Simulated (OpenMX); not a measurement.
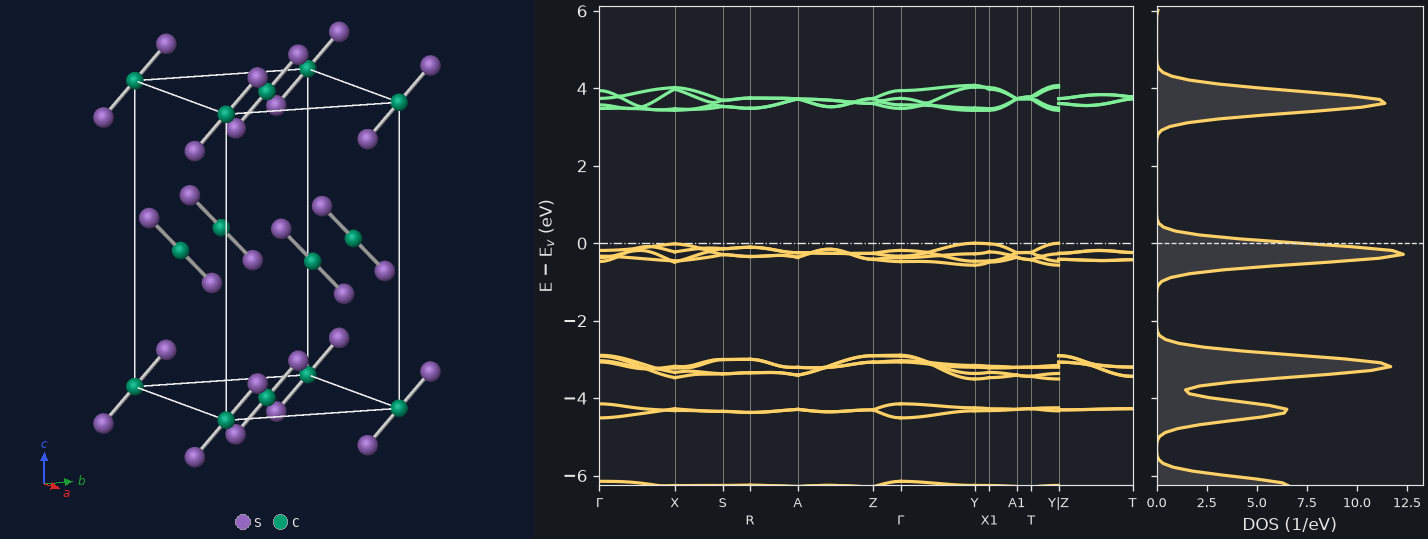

Band structure and density of states, beside the structure. Energies are counted from the top of the valence band. The DOS curve is built from the levels of the k mesh with Gaussians 0.55 eV wide, which also blur the band edges; ripples of that width can come from the mesh.

The material is CS₂, space group Cmce (No. 64), 6 atoms in the primitive cell; a = 4.72 Å, b = 4.72 Å, c = 9.85 Å, α = 90.00°, β = 90.00°, γ = 78.79°.

Method: PBE, OpenMX 2013 PBE set, S7.0-s2p2d1, C6.0-s2p2, grid cutoff 300 Ry, no spin polarisation, no spin-orbit coupling, 7×7×3 k mesh (OpenMX 3.8.5).

Question: Metal, semiconductor or insulator, and what is the gap?

Answer: A wide-gap semiconductor or insulator. The gap along this path is 3.43 eV and direct: both edges lie at Y. At Γ the lowest conduction band lies only 0.05 eV higher. At X the top valence band lies only 0.01 eV lower.

Question: How many bands meet at the valence-band top?

Answer: The top valence level at Y is a single band, not degenerate (spin aside).

Question: How much do the top valence band and the lowest conduction band disperse along the path?

Answer: The top valence band spans 0.3 eV and the lowest conduction band 0.3 eV.

Question: What are the direct gaps at X1, Γ and Z?

Answer: The direct gaps are 3.45 eV at X1, 3.67 eV at Γ and 3.87 eV at Z.

The basis of atomic orbitals isn't converged, which shifts gaps and empty levels. LDA, GGA and most meta-GGA functionals understate gaps. The cell comes from a database of computed structures, and whether it is the stable form of this composition wasn't checked. In reduced coordinates of the cell that was run, X is (0.419, −0.419, 0), S is (0, −0.5, 0), R is (0, −0.5, −0.5), A is (0.419, −0.419, −0.5), Z is (0, 0, −0.5), Y is (−0.5, −0.5, 0), X1 is (−0.419, −0.581, 0), A1 is (−0.419, −0.581, −0.5) and T is (−0.5, −0.5, −0.5).

Cost: the PBE band structure behind this (6 atoms in its input) needed 58 s of wall time on one thread of Intel Xeon 6975P-C (Granite Rapids). The command was `openmx CS2.dat -nt 1 > CS2.std`. The host was shared with other jobs.
